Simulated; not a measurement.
Al2GaN3: single-point calculation

- system: Al2GaN3 (Cm, 12 atoms in the cell)
- method: DFT PBEsol, scalar-relativistic, plane waves, PAW, no spin polarisation

The structure derives from a Materials Project entry. It belongs to a series of runs on one base structure; here: band edges sought over the zone. Figures and captions count atoms from 1; the log counts them from 0 in places.

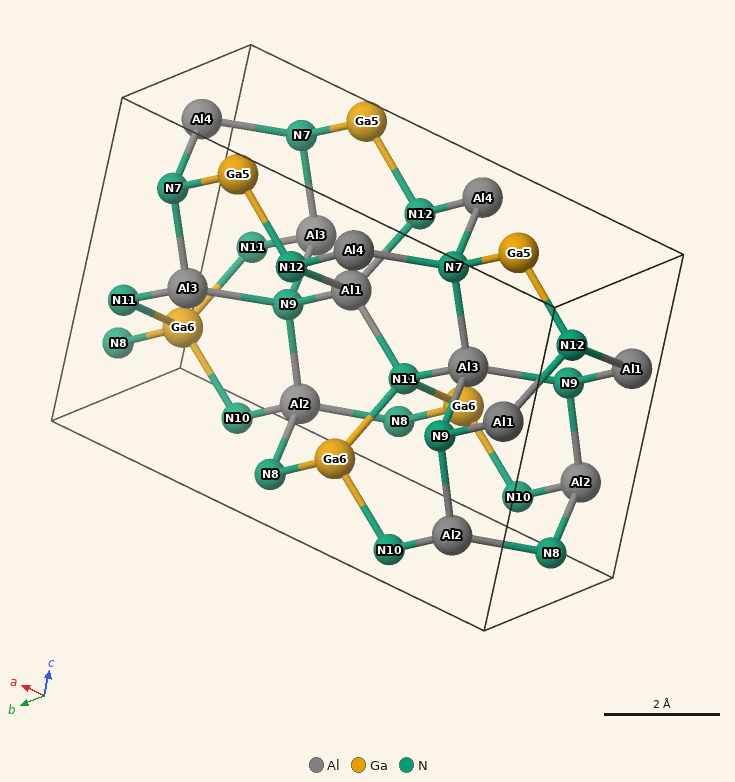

The structure as given in the input (ball-and-stick view of the cell 2 times as large as that of the calculation, set on its symmetry axes, seen at an oblique angle; atoms are numbered from 1 in the order of the input).

Summary

- outcome: converged
- space group (tolerance 0.01 Å): Cm (8)
- electrons treated: 68
- free energy: −11868.8440 eV
- Fermi energy: 10.986 eV
- gap on the k-point mesh: 3.92 eV
- gap on the band path: 3.92 eV
- pressure: 20.00 GPa
- largest force (length of the vector): 0.009 eV/Å
- hardware: 2 threads of Arm Neoverse V1, 24 GiB of memory available, shared host
- wall time: 65 s (CPU time 2.1 min)
- peak memory: 0.55 GiB

Remarks

The cell is under a pressure of 20.0 GPa at this level, so it is not at its volume of zero pressure.

The input
```yaml
crystal:
  lattice:
    - [5.5739084657, -1.5257315579, 0.0075184438]
    - [5.5739084657, 1.5257315579, 0.0075184438]
    - [-1.8320295111, 0.0, 6.9734580581]
  atoms:
    - { symbol: Al, position: [0.9444642484, 0.9444642484, 0.3890256077] }
    - { symbol: Al, position: [0.8891663917, 0.8891663917, 0.7762516077] }
    - { symbol: Al, position: [0.223641252, 0.223641252, 0.4443502745] }
    - { symbol: Al, position: [0.5539993694, 0.5539993694, 0.1130685914] }
    - { symbol: Ga, position: [0.2769849494, 0.2769849494, 0.0576966494] }
    - { symbol: Ga, position: [0.6095544603, 0.6095544603, 0.7217002034] }
    - { symbol: "N", position: [0.147177463, 0.147177463, 0.1852511509] }
    - { symbol: "N", position: [0.4814203388, 0.4814203388, 0.8528682953] }
    - { symbol: "N", position: [0.8183798499, 0.8183798499, 0.5149956697] }
    - { symbol: "N", position: [0.764381437, 0.764381437, 0.9016683141] }
    - { symbol: "N", position: [0.095453041, 0.095453041, 0.5646387622] }
    - { symbol: "N", position: [0.430742199, 0.430742199, 0.2432858635] }
basis:
  ecutwfc: 420
kpoints:
  mp_grid: { grid: [8, 8, 4] }
  band_path: { path: [VBM, CBM], npoints: 2 }
hamiltonian:
  xc: pbesol
scf:
  occupations: { method: gaussian, width: 0.02 }
output:
  forces: true
  stress: true
  eigenvalues: true
checkpoint:
  read: start.run
  write: ck
  compress: false
  write_wavefunctions: false
  write_every: 100000
```

Command:
```bash
dft run input.yaml --threads 2 --pin off --max-ram 5120MiB --backend cpu --events-out ev --progress --plain --runs-dir out
```

What the program printed
```
Engine: dft, aarch64-unknown-linux-gnu
Pseudopotentials: kind: paw
Pseudopotential: Al, paw, valence charge 3, recommended cutoff 420 eV (normal), Al.paw
Pseudopotential: Ga, paw, valence charge 13, recommended cutoff 420 eV (normal), Ga.paw
Pseudopotential: N, paw, valence charge 5, recommended cutoff 420 eV (normal), N.paw
Functional definition: PBEsol
  exchange = pbesol_x
  correlation = pbesol_c
Crystal: 12 atoms, lattice volume = 118.651 Å³
Basis set: ecut = 420 eV, 2315 PW (Γ), exchange–correlation on 80×80×100 points (8 copies of the dense FFT grid, shifted against one another)
Bands: 46, of which v1, the nominal top of the filled ones, is band 34 counted from 1 (33 counted from 0)
Symmetry: 2 space group operations
Space group: Cm (ITA 8), of the structure as read, at distance tolerance 4.9e-5 Å
k-points: 78 of 256 (time reversal used)
Non-local potential: Al, projectors of the file, l = 0: 2, l = 1: 2, l = 2: 1
Non-local potential: Ga, projectors of the file, l = 0: 2, l = 1: 2, l = 2: 3, l = 3: 1
Non-local potential: N, projectors of the file, l = 0: 2, l = 1: 2, l = 2: 1
PAW form: soft (Blöchl's): semilocal exchange-correlation on the pseudo side does not see the compensation charge
PAW frozen core: Al, regenerated for the run's functional, and the local potential with it (the file was generated under x = pbe(κ = 0.804, μ = 0.2195149727645171), c = pbe(β = 0.06672455060314922))
PAW frozen core: Ga, regenerated for the run's functional, and the local potential with it (the file was generated under x = pbe(κ = 0.804, μ = 0.2195149727645171), c = pbe(β = 0.06672455060314922))
PAW frozen core: N, regenerated for the run's functional, and the local potential with it (the file was generated under x = pbe(κ = 0.804, μ = 0.2195149727645171), c = pbe(β = 0.06672455060314922))
PAW one-centre angular grid: Al, 110 points (default); XC on 64 Gauss nodes
PAW one-centre angular grid: Ga, 590 points (default); XC on 64 Gauss nodes
PAW one-centre angular grid: N, 110 points (default); XC on 64 Gauss nodes
Initial density: read from a saved state, or passed on in memory by an earlier SCF of this step, an earlier step, the calling program or the single point that the run made first
Initial wavefunctions: pseudopotential atomic-orbital guess
Functional: x = pbesol(κ = 0.804, μ = 0.12345679012345678), c = pbesol(β = 0.046)
iter 1 solved again at ethr=3.68e-8 eV; its pass at ethr=3.10e-3 eV (dr2=2.50e-5 eV) is discarded
SCF iter   1: F=—  HF=-11868.844007 eV  |F-HF|=—  |Δ(HF+E_count)|=         —  Δρ=5.65e-7  dr2=1.85e-10  ethr=3.68e-8  ⟨swp⟩=3.8  Hψ=26662  notcnv=0
eigensolver tolerance schedule: the retry pair's looser diagonalisation over-reported the residual by 135309.76 of it (diagonalisation noise at an unbounded share of the residual, at the tolerance the schedule requests for it); recorded, not acted on — ethr = c·dr2/N_el stays at c = 1.0e-1
preconditioner: auto → Resta (q_TF=auto, 2.487 Å⁻¹)  ε∞=4.2  [insulator: Δε(μ)=3.923 eV  Ē_g=15.601 eV  σ=0.020 eV  W_gap=1.00  n_scr=30 (ndim 8)  ℏωp=28.1 eV  f_vac=0.000  D(μ)=0.00/eV (n_scr^D=0)  ε∞_Penn≈4.2]
SCF iter   2: F=-11868.844007 eV  HF=-11868.844007 eV  |F-HF|=1.02e-10  |Δ(HF+E_count)|=   6.12e-9  Δρ=3.12e-7  dr2=7.87e-11  ethr=1.00e-12  ⟨swp⟩=7.3  Hψ=12336  notcnv=0
SCF 1 converged in 2 iterations: F = -11868.844007 eV  dr2 = 7.87e-11
  greatest PAW one-centre occupation: 0.996 electrons in one spin orbital (limit 2), on the Ga atom at site 5 (counted from 0), in its partial waves of l = 2
NSCF: frozen V_eff on 68 k-points
NSCF: frozen V_eff on 68 k-points
NSCF: frozen V_eff on 68 k-points
NSCF: frozen V_eff on 68 k-points
NSCF: frozen V_eff on 16 k-points
NSCF: frozen V_eff on 5 k-points
NSCF: frozen V_eff on 5 k-points
NSCF: frozen V_eff on 11 k-points
NSCF: frozen V_eff on 11 k-points
NSCF: frozen V_eff on 19 k-points
NSCF: frozen V_eff on 8 k-points
NSCF: frozen V_eff on 4 k-points
NSCF: frozen V_eff on 7 k-points
NSCF: frozen V_eff on 3 k-points
SCF converged after 2 iterations
Free energy (F): -11868.844007 eV
Harris-Foulkes:  -11868.844007 eV  (|F-HF|=1.02e-10)
Internal energy: -11868.844007 eV  (E = F + TS)
E sigma→0 (E₀):  -11868.844007 eV
Fermi energy:    10.986280 eV
--- Per-component energies (eV) ---
  E_band       = 83.741836
  E_kinetic    = 1151.580385
  E_local      = -5750.282315  (includes V_loc(G=0)·N_el)
  E_nonlocal   = 1178.083421
  E_hartree    = 2590.086712
  E_xc         = -665.658078
  E_vxc        = -707.188913  (∫ρ·V_xc dr)
  E_paw        = -6465.006552  (= ΣΔE_a)
  E_vpaw       = -968.624151  (= ΣTr[D̂ρ^β])
  E_aug_tail   = 0.000320  (compensation charges beyond the density's cutoff)
  E_ewald      = -3909.619004
  E_core_change = 1.971105  (= ΣΔE_core)
  E_smearing   = -0.000000  (= −TS)
  E_closure    = 0.000000  (closes the sum)
  Σ components = -11868.844007   (vs F -11868.844007, Δ=0.00e0)
--- Forces (eV/Å), atoms counted from 1 ---
  atom   1  Al     0.00711888    -0.00000000    -0.00504851
  atom   2  Al     0.00179555     0.00000000    -0.00316677
  atom   3  Al     0.00580054     0.00000000     0.00057572
  atom   4  Al     0.00501915     0.00000000    -0.00333555
  atom   5  Ga     0.00254613    -0.00000000    -0.00235943
  atom   6  Ga     0.00148526    -0.00000000    -0.00165941
  atom   7  N     -0.00398954    -0.00000000    -0.00053439
  atom   8  N     -0.00063313    -0.00000000     0.00179204
  atom   9  N     -0.00534111    -0.00000000     0.00337241
  atom  10  N     -0.00266573     0.00000000     0.00328353
  atom  11  N     -0.00445620     0.00000000     0.00259648
  atom  12  N     -0.00668154     0.00000000     0.00449183
  max |Σ_I F_I| component: 7.95e-6 eV/Å
--- Stress (GPa, compression-positive) ---
       20.009168       0.000000      -0.011173
        0.000000      19.986637       0.000000
       -0.011117       0.000000      19.995697
  P = ⅓ Tr σ = 19.9972 GPa (199.972 kbar)
--- Band table (eV; the first three rows and the last of 78) ---
  k-point 0: bands = ["-7.0481", "-5.8884", "-5.5526", "-5.3261", "-5.1049", "-4.6974", "-3.9898", "-3.9349", "-3.8844", "-3.7925", "-3.7166", "-3.7150", "-3.6802", "-3.1814", "-3.1052", "-2.8287", "2.1228", "3.0760", "3.5585", "4.3377", "4.4874", "6.0252", "6.0954", "7.0984", "7.1334", "7.7169", "7.7496", "7.9200", "7.9685", "7.9798", "8.0875", "8.9451", "9.0219", "9.0246", "12.9480", "14.4152", "14.7268", "15.2650", "15.3150", "15.5480", "17.9612", "18.1121", "18.6916", "19.0717", "19.5699", "20.0601"]
  k-point 1: bands = ["-6.9325", "-6.1478", "-5.5682", "-5.2965", "-5.1203", "-4.5876", "-3.9900", "-3.9322", "-3.8844", "-3.8117", "-3.7149", "-3.7028", "-3.6801", "-3.1304", "-3.1074", "-2.7504", "2.3118", "2.6551", "3.3664", "3.6819", "5.5387", "5.9417", "6.8406", "7.0824", "7.2818", "7.5117", "7.5345", "7.5992", "7.8420", "8.1841", "8.3448", "8.3954", "8.9093", "8.9867", "13.4682", "14.2012", "14.6286", "14.9112", "15.8506", "16.3130", "17.7409", "17.9575", "18.6820", "18.9340", "19.1969", "19.7592"]
  k-point 2: bands = ["-6.6640", "-6.5318", "-5.5739", "-5.2819", "-5.1304", "-4.5092", "-3.9901", "-3.9241", "-3.8844", "-3.8342", "-3.7149", "-3.6903", "-3.6800", "-3.1111", "-3.0901", "-2.6520", "2.2757", "2.8303", "3.0037", "3.2271", "6.3989", "6.5759", "6.9691", "7.1542", "7.1736", "7.2902", "7.3850", "7.5674", "7.6030", "7.6425", "8.4557", "8.5345", "8.7039", "8.9214", "13.9659", "14.2772", "14.4769", "14.6529", "16.5047", "16.7311", "17.7281", "18.0609", "18.2529", "18.5317", "18.8571", "19.1169"]
  k-point 77: bands = ["-6.3797", "-6.0054", "-5.9700", "-5.6364", "-5.1564", "-4.6892", "-3.9901", "-3.9127", "-3.8838", "-3.8053", "-3.7454", "-3.7154", "-3.6796", "-3.6421", "-2.9472", "-2.6532", "3.3722", "3.5151", "4.3355", "4.5336", "5.0288", "5.2194", "5.3332", "5.7884", "6.8144", "6.9715", "7.9639", "8.0815", "8.1196", "8.1652", "8.2345", "8.3331", "8.7447", "8.8252", "14.5267", "14.5859", "15.0896", "15.5335", "15.8059", "15.9625", "16.7688", "17.3827", "18.9961", "19.2812", "19.5198", "19.5399"]
```

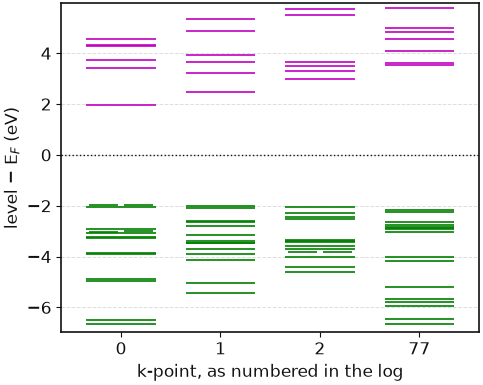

Kohn–Sham levels near the Fermi level (dotted) at the few k-points that the log prints; levels within 0.02 eV of each other stand side by side. Among these points the highest filled and lowest empty levels are 3.92 eV apart, which is the gap on the mesh.
